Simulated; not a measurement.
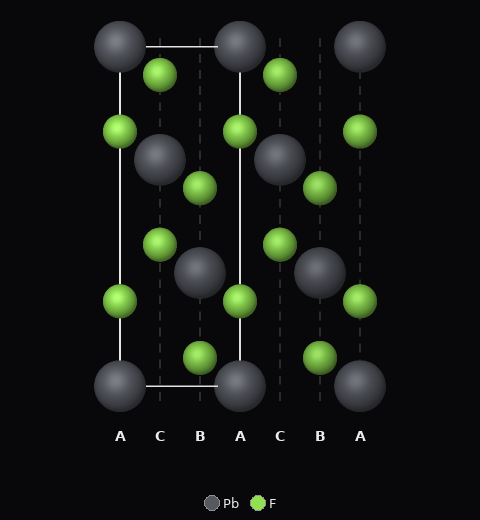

The picture looks along a close-packed row of the hexagonal mesh; [111] points upwards. The dashed lines mark the three columns A (0, 0), B (1/3, 2/3) and C (2/3, 1/3). The box is the hexagonal cell of the face-centred cubic lattice. The sequence starts with the first layer at or above the cell's origin.

PbF2: the end point of a relaxation with DFT PBE+D3(BJ), scalar-relativistic, plane waves, PAW.

List the layers of one repeat.

Pb(A) – F(B) – F(A) – Pb(B) – F(C) – F(B) – Pb(C) – F(A) – F(C) (nine layers in 10.33 Å).

Time and hardware: a run of the PBE+D3(BJ) cell relaxation behind this (3 atoms in its input) took 19 s on one thread of Arm Neoverse N1, with a peak memory of 0.32 GiB. The host was shared with other jobs. The program was a development build.
